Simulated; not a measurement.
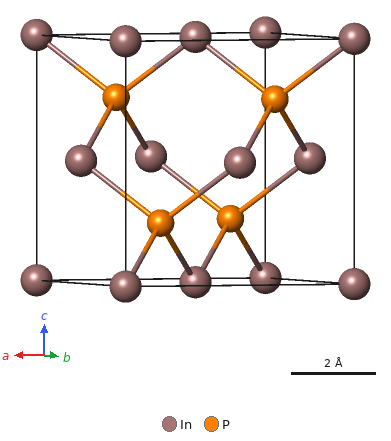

Normal modes of solid InP, space group F-43m (No. 216), at the zone centre. The picture is a ball-and-stick view of the conventional cell (4 times the calculation's cell), seen from a free direction. Lengths and directions refer to the drawn axes.

All numbers below come from DFT r2SCAN, scalar-relativistic, plane waves, PAW. Set-up: plane-wave cutoff 500 eV; k-point mesh 8 × 8 × 8; occupations gaussian; smearing width 0.05 eV; no spin polarisation.

Frequencies are those without the non-analytic (LO–TO) term.

List the optical modes.

Answer. The calculation's cell holds 2 atoms, so there are 3 optical modes, in 1 level. The optical modes span T₂. No level is unstable.

| level | symmetry | frequency (cm⁻¹) | activity |
| --- | --- | --- | --- |
| 1 | T₂ | 296 | infrared- and Raman-active |

The displacement patterns (one member of each degenerate set):

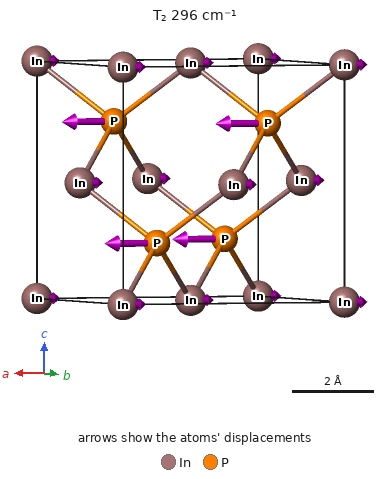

The r2SCAN phonon run behind this took 25 s on 2 threads of Arm Neoverse V1, with a peak memory of 0.69 GiB. Command: `dft run input.yaml --threads 2 --pin off --max-ram 5120MiB --backend cpu --events-out ev --progress --plain --runs-dir out`. The host was shared, and the program was a development build.
